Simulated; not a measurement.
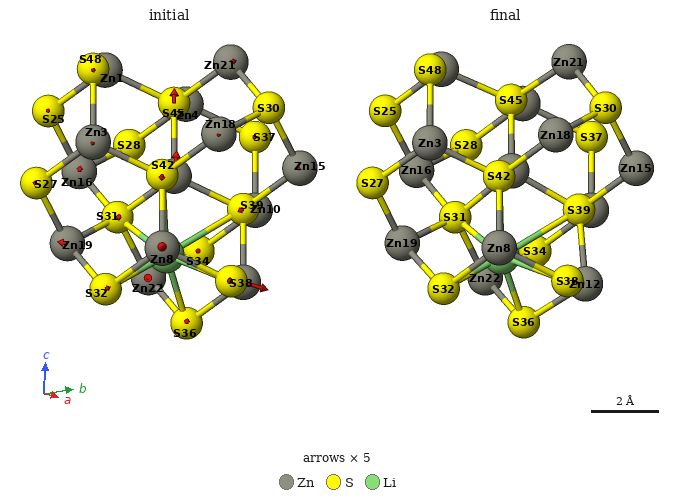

The structure of a defect cell of composition LiZn$_{24}$S$_{24}$ before (left) and after (right) a relaxation, at one scale. The red arrows give the displacements, 5 times their true length.

A ball-and-stick model of the atoms within 5.0 Å of the atom that moves most (axes of the cell of the calculation (origin shifted)), seen slightly off an axis.

Case: Li interstitial, charge +0, atoms relaxed at the host's cell.

The calculation used an electronic-structure code, DFT PBE, scalar-relativistic, plane waves, PAW. Set-up: plane-wave cutoff 420 eV; k-point mesh 2 × 2 × 2; occupations gaussian; smearing width 0.01 eV; mesh shifted by (0.5, 0.5, 0.5); collinear spin; atoms relaxed in a fixed cell; force threshold 0.025 eV/Å; at most 45 steps.

What changed between the two?

The largest moves, 0.16 Å, are those of Zn atoms. By element the largest moves are Zn 0.16 Å, S 0.10 Å, Li 0.08 Å. The cell doesn't change. Near-neighbour distances that change, for instance: Li–Zn 2.488 → 2.687 Å, Li–S 2.541 → 2.472 Å, S–Zn 2.356 → 2.291 Å, S–Zn 2.361 → 2.417 Å. Among the angles between lasting bonds that change: Zn–S–Zn 109.3° → 118.4°, Zn–S–Li 60.9° → 66.7°, S–Zn–S 109.6° → 104.5°. Over 3 geometry steps the energy falls by 0.325 eV per cell of the calculation. Largest force component: 0.85 eV/Å at the start, 0.0084 eV/Å at the end.

Cost: a run of the PBE relaxation behind this (49 atoms in its input) needed 7.9 min of wall time on 4 threads of Arm Neoverse V1, with a peak memory of 4.4 GiB. The command was `dft run input.yaml --threads 4 --pin off --max-ram 6144MiB --backend cpu --events-out ev --progress --plain --runs-dir out`. The machine was shared, so the time is rough. The program was a development build.
